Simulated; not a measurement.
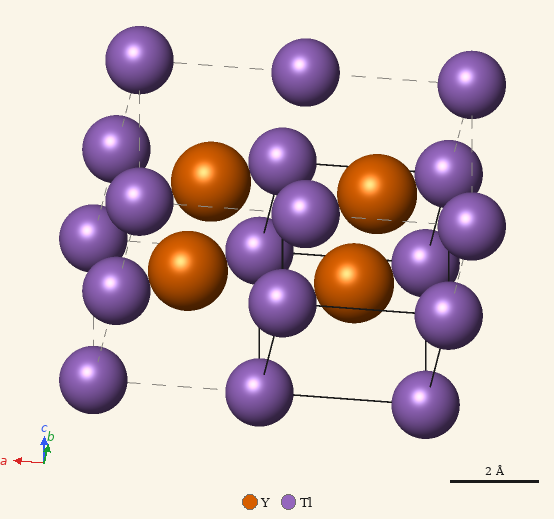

Spheres-only representation of a periodic structure, projected from a general direction. The drawing covers 2×2×1 cells, and the solid lines enclose one conventional unit cell.

- The solid is YTl.
- The space group is Pm-3m (No. 221); the lattice is primitive cubic.
- It adopts the structure known as caesium chloride (CsCl, B2) type.
- It has 2 atoms to the cell (1 Y, 1 Tl).
- The Y atoms are each bonded to eight Tl in a cubic arrangement at about 3.3 Å. Around each Tl lie eight Y in a cubic arrangement at about 3.3 Å.

The structure was taken from a structure as deposited in the Crystallography Open Database. It was relaxed with DFT PBE, scalar-relativistic, plane waves, PAW under a constraint or pressure on the cell, so some stress remains.

The run behind this (2 atoms in its input) took 13 s on one thread (processor not recorded). The program was a development build.
